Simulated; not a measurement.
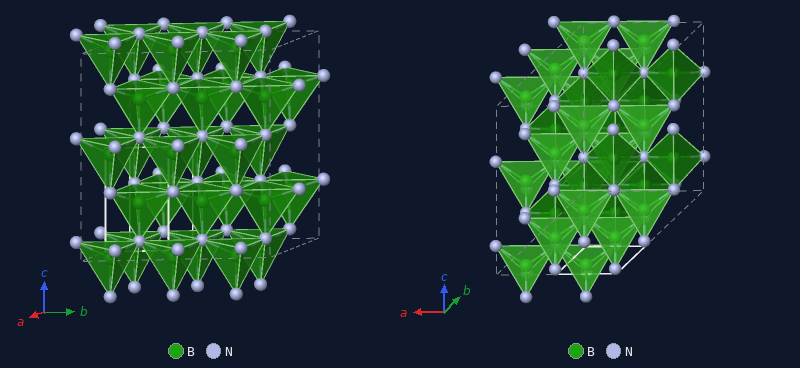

Polyhedra are drawn about B (bonds: B–N below 1.7 Å); other atoms are plain spheres. Two views of the same piece.

BN (space group P6_3mc, No. 186). Coordinates: the end point of a relaxation at fixed volume with the program, DFT PBE, scalar-relativistic, plane waves, PAW.

What figure surrounds each B atom, and what does it share with the other drawn polyhedra?

Answer. B: BN4 tetrahedron, sharing corners with twelve neighbours.

How do these polyhedra hang together as a whole?

Answer. They form a three-dimensional framework of corner-sharing tetrahedra.

How far apart are the centres of linked polyhedra?

Answer. Centre to centre across a shared corner: 2.50 to 2.52 Å.

Timing: the PBE fixed-volume relaxation behind this (4 atoms in its input) took 7.4 s on one thread of Arm Neoverse V2. The host was shared with other jobs. The program was a development build.
